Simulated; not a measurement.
Consider AgI.

Input

```
crystal:
  lattice:
    - [4.4884, 0.0, 0.0]
    - [0.0, 4.4884, 0.0]
    - [0.0, 0.0, 6.0]
  atoms:
    - { symbol: Ag, position: [0.0, 0.0, 0.0] }
    - { symbol: Ag, position: [0.5, 0.5, 0.0] }
    - { symbol: I, position: [0.5, 0.0, 0.3] }
    - { symbol: I, position: [0.0, 0.5, 0.7] }
kpoints:
  mp_grid: { grid: [5, 5, 4] }
scf:
  occupations: { method: fermi_dirac, width: 0.01 }
hamiltonian:
  xc: pbe
  pseudopotentials: { kind: paw }
output:
  forces: true
  stress: true
  eigenvalues: true
  efg: { contact_densities: true }
  write_density: true
  write_potential: true
  elf: true
  volumetric_format: npy
```

Run with:

```sh
dft run input.yaml --threads 1 --pin off --max-ram 4096MiB --backend cpu --events-out ev --progress --plain --runs-dir out
```

Below, planes, directions and counts refer to the conventional cell (a = 4.49 Å, b = 4.49 Å, c = 6.00 Å, α = 90.00°, β = 90.00°, γ = 90.00°).

Space group P4/nmm; changed on purpose from its base cell (equal xx and yy strain of -2 %, PAW files); computed pressure about 2 GPa in this cell.

These are results of an electronic-structure code, DFT, PBE, PAW with the program's default frozen-core files, scalar-relativistic, not measurements.

> What can the converged valence pseudo-density and electron localisation function tell about the bonding?

Ag–I (2.88 Å): ρ is about 0.3 e/Å³ halfway; the ELF is about 0.35 at the midpoint and 0.15 at its lowest between the atoms.

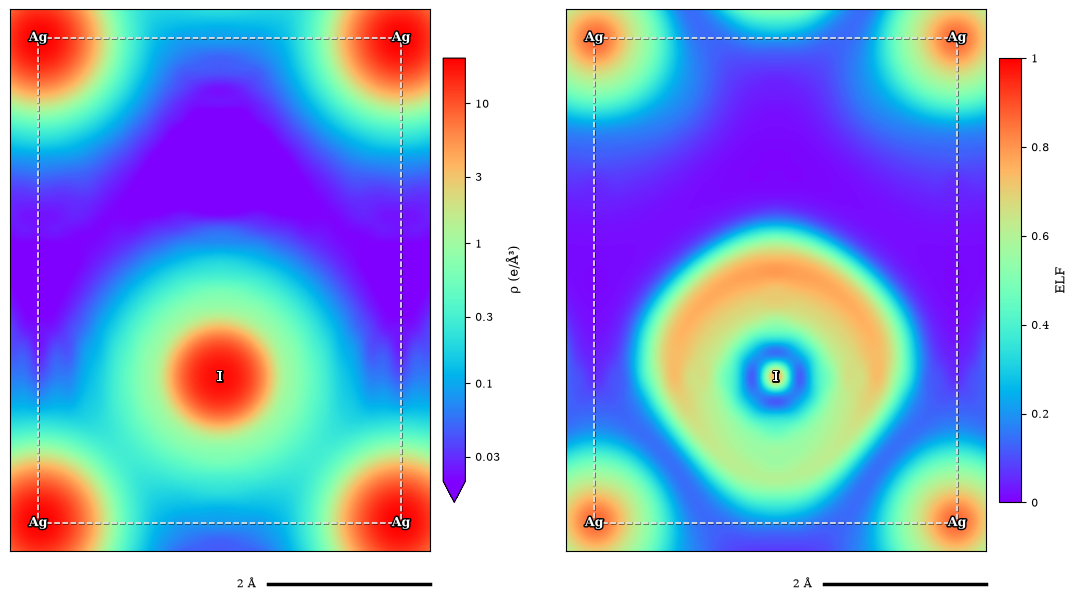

Computed valence pseudo-density and electron localisation function on the (010) plane of the conventional cell, in this order. 

The density is the valence pseudo-density of a PAW calculation; it isn't the true density close to the nuclei.

The run behind this (4 atoms in its input) took 5.9 s on one thread of Intel Xeon Platinum 8488C (Sapphire Rapids), with a peak memory of 0.53 GiB. The host was shared with other jobs. The program was a development build.
